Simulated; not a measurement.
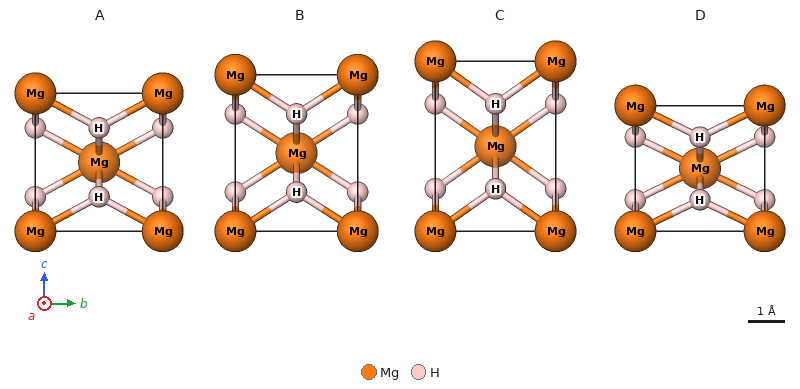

4 geometries from one relaxation of solid MgH2 (set up in I4/mmm) (coarse preliminary run), in shuffled order. The picture is a ball-and-stick view of the conventional cell (2 times the calculation's cell), seen along the a axis. Lengths and directions refer to the drawn axes.

Case: 2 H put on empty site 1 of 1 host cells, relaxed.

Method: DFT PBE, scalar-relativistic, plane waves, PAW. (plane-wave cutoff 420 eV; k-point mesh 8 × 8 × 8; occupations gaussian; smearing width 0.1 eV; no spin polarisation; cell and atoms relaxed; force threshold 0.0325 eV/Å; at most 70 steps)

Put them in the order of the run, from the start to the converged end.

D, A, B, C. They are steps 0, 2, 5, 13, at +1.160 eV per cell of the calculation, +0.608 eV per cell of the calculation, +0.107 eV per cell of the calculation relative to the last. Over 10 accepted moves (13 points after the start) the energy falls by 1.160 eV per cell of the calculation. All forces vanish by symmetry, so only the cell relaxes. The pressure goes from 12.35 to 0.01 GPa. The line search rejected the trial step at point 11 of the run, counted from 0. At 2 points the geometry stayed and the basis and grid were re-selected for the new cell (energy shift of 40.4 meV per cell of the calculation at most each time). The atoms keep their places relative to the cell (all moves are under 0.005 Å). Cell: a = b 3.615 → 3.363 Å (−7.0 %), c 3.514 → 4.752 Å (+35.3 %). Volume +17.1 %. Some distances before and after: H–Mg 2.009 → 2.059 Å. Among the angles between lasting bonds that change: Mg–H–Mg 128.2° → 109.5°, Mg–H–Mg 101.0° → 109.5°. The space group (tolerance 0.01 Å) goes from I4/mmm (No. 139) to Fm-3m (No. 225). The run took 9 s on 2 threads of Arm Neoverse V1, with other jobs on the host, peak memory 0.28 GiB.
